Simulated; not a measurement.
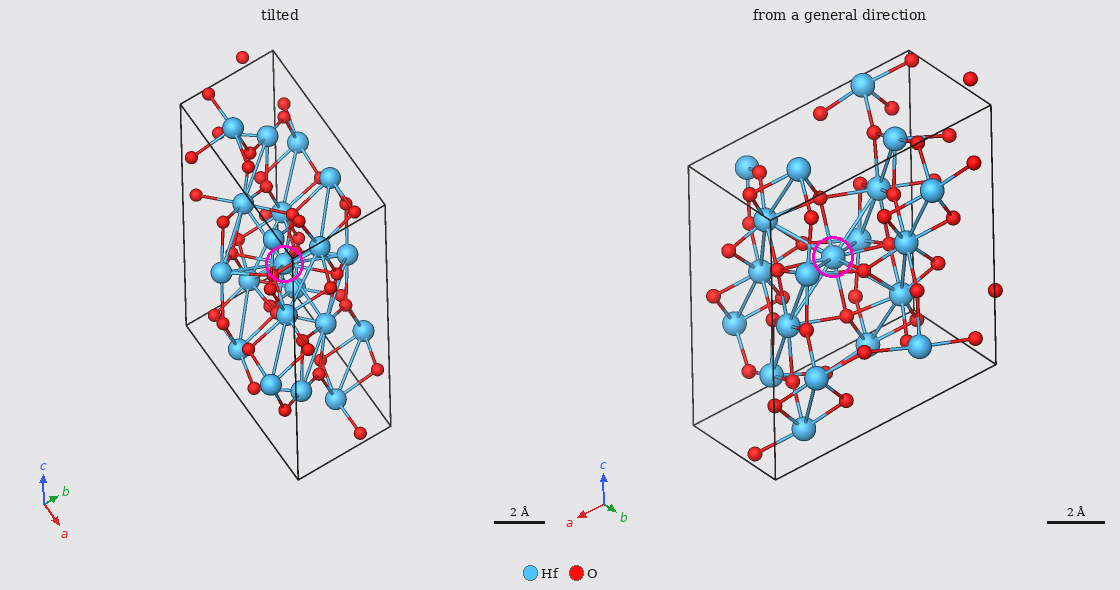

A ball-and-stick rendering, viewed slightly off an axis and from a general direction. The parallelepiped is the supercell. The host is HfO2, in a cell of 48 sites, and the cell is neutral. A ring marks the defect's site.

Question: What imperfection does the supercell contain?

Answer: An interstitial hafnium atom. It is bonded to six Hf and six O (about 2.8 to 2.9 Å to Hf, 2.2 Å to O). Some metal-metal contacts may not be counted.

The atoms were relaxed in the host's cell with DFT PBEsol, scalar-relativistic, plane waves, PAW.

The PBEsol relaxation behind this (49 atoms in its input) took 6.1 min of wall time on 4 threads of AMD EPYC 9B14 (Zen 4), with a peak memory of 4.4 GiB. The machine was shared, so the time is rough. The program was a development build.
